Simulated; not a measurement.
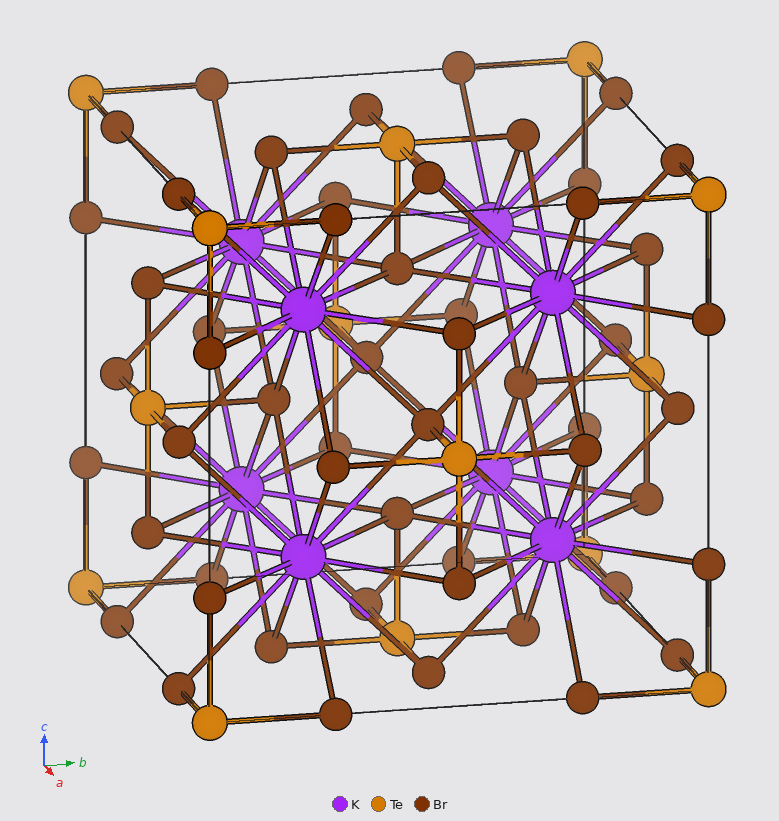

We look at a ball-and-stick model of the crystal slightly off an axis. The wireframe shows the conventional unit cell.

Cell dimensions are a = 10.780 Å, b = 10.780 Å, c = 10.780 Å, α = 90.00°, β = 90.00°, γ = 90.00°.

The composition is K$_{2}$TeBr$_{6}$.

Question: Lattice type?

Answer: Face-centred cubic.

Question: What lies around K?

Answer: Each K has twelve Br in a cuboctahedral arrangement at about 3.8 Å.

Question: What kind of network do the bonds form?

Answer: With all bonds counted the structure is a three-dimensional framework. Leaving out the bonds to K, what remains is separate TeBr6 groups.

The initial geometry was a structure as deposited in the Crystallography Open Database. The atoms were relaxed in a fixed cell with the program, DFT, PBE, plane-wave PAW, scalar-relativistic.

The run behind this (9 atoms in its input) took 34 s of wall time on one thread of Arm Neoverse V1. The host was shared with other jobs. The program was a development build.
